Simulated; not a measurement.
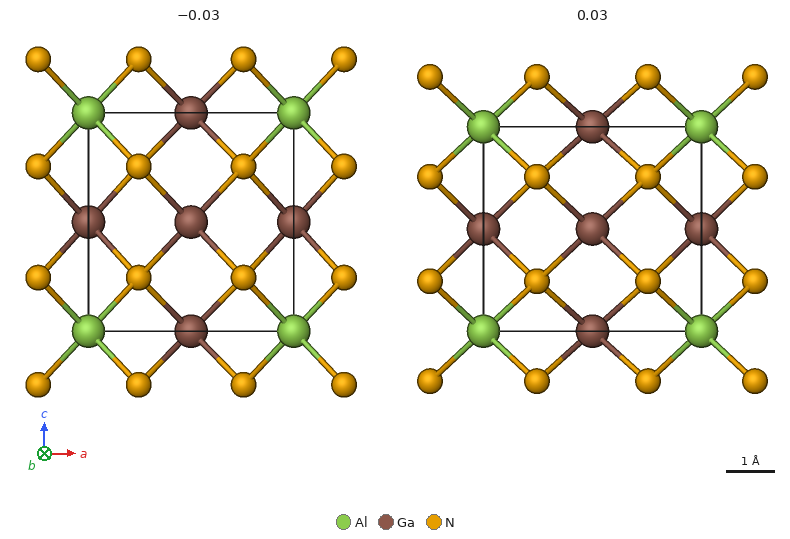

Crystalline AlGa3N4 (set up in P-43m), under biaxial strain in the a–b plane (c and atoms relaxed), with energies (extrapolated to zero smearing) counted from the relaxed crystal, which is the row at zero. The picture shows the first and the last member. A ball-and-stick model of the cell of the calculation, seen along the b axis.

Computed with an electronic-structure code: DFT PBEsol, scalar-relativistic, plane waves, PAW. Settings: plane-wave cutoff 420 eV; k-point mesh 6 × 6 × 6; occupations gaussian; smearing width 0.02 eV; no spin polarisation; force threshold 0.008 eV/Å.

```
strain  energy (meV/atom)  a (Å)  c (Å)  band gap (eV)
 −0.03              17.63  4.334  4.607           2.38
−0.015               4.25  4.401  4.539           2.34
   0.0               0.00  4.468  4.468           2.29
 0.015                  ?      ?      ?              ?
  0.03              15.18  4.602  4.314           1.95
```

> Fill in the missing row.

A parabola through three neighbouring rows (−0.015, 0.0, 0.03) gives, with Lagrange weights, (−0.3333)(4.25) + (1.0000)(0.00) + (0.3333)(15.18) = 3.64 meV/atom. The calculation gives 3.96 meV/atom (a = 4.535 Å, c = 4.392 Å). The estimate is 0.32 meV/atom too low. For the gap a parabola through the rows −0.015, 0.0, 0.03 gives 2.16 eV, and the calculation 2.11 eV (semilocal gaps, lower than measured ones as a rule). From the first member to the last: Ga–N 1.930 → 1.966 Å, Al–N 1.878 → 1.913 Å.

The whole series:

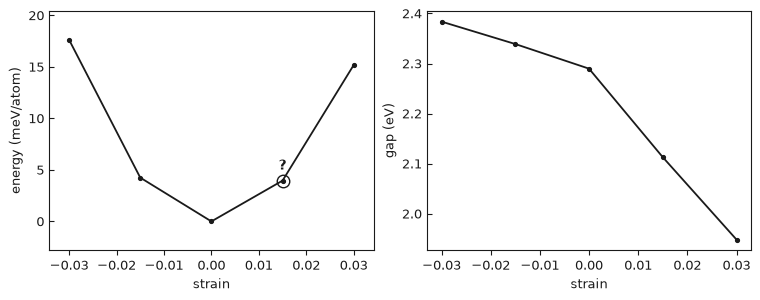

Whether another phase lies lower wasn't checked.

Wall-clock times with 8 atoms in the input, where recorded: PBEsol single point, 2.9 s; PBEsol cell relaxation (4 runs), 40 to 44 s each. They ran on 2 threads of Arm Neoverse V2. Launch command: `dft run input.yaml --threads 2 --pin off --max-ram 5120MiB --backend cpu --events-out ev --progress --plain --runs-dir out`. The times give a sense of scale, and aren't a controlled comparison. The hosts were shared, and the program was a development build.
